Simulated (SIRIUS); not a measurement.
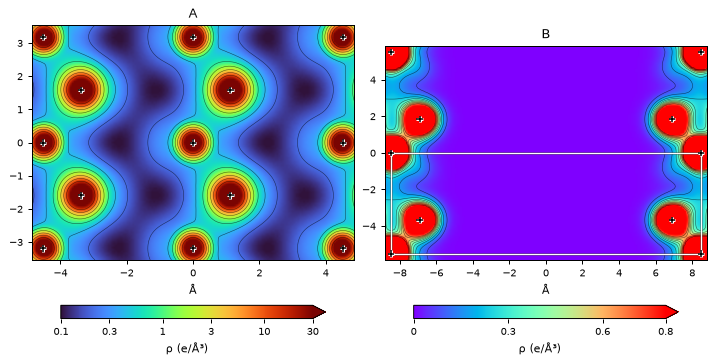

The electron density of 2 systems, each on a plane through atoms (crosses mark nuclei in the plane).

Method: Kohn-Sham DFT of a periodic cell, PBE, all-electron FP-LAPW (SIRIUS).

System 1: WS2, the (110) plane of the conventional cell. Space group P-6m2; a structure from a database of computed crystals, not necessarily the ambient phase.

```xyz
3
Lattice="3.1835 0.0000 0.0000 -1.5918 2.7570 0.0000 0.0000 0.0000 16.9506" Properties=species:S:1:pos:R:3 pbc="T T T"
W     0.0000    0.0000    0.0000
S     0.0000    1.8380    1.5595
S     0.0000    1.8380   15.3911
```

System 2: AlCu, the (101) plane of the conventional cell. Space group F-43m; a structure from a database of computed crystals, not necessarily the ambient phase; a generated structure, not necessarily the stable one.

```
Al Cu
1.0
     4.51353    0.00000    0.00000
     0.00000    0.00000   -4.51353
     0.00000    4.51353    0.00000
Al Cu
4 4
Cartesian
  3.3852 1.1284 -3.3852
  1.1284 3.3852 -3.3852
  1.1284 1.1284 -1.1284
  3.3852 3.3852 -1.1284
  2.2568 0.0000 -2.2568
  0.0000 2.2568 -2.2568
  0.0000 0.0000 0.0000
  2.2568 2.2568 0.0000
```

Which map belongs to which system?

Panel A is system 2, AlCu: the plane holds Al and Cu. Al–Cu (1.95 Å): the density is about 0.7 e/Å³ at the midpoint. Panel B is system 1, WS2: the plane holds W and S. W–S (2.41 Å): ρ at the midpoint is about 0.63 e/Å³.

Cost: of two timed runs behind this (PBE single point; inputs of 2 to 3 atoms), the shorter needed 70 s of wall time and the longer 9.1 min, on 1 to 2 threads of Arm Neoverse V2 or Intel Xeon at 2.7 GHz. The hosts were shared with other jobs, which can slow a run.
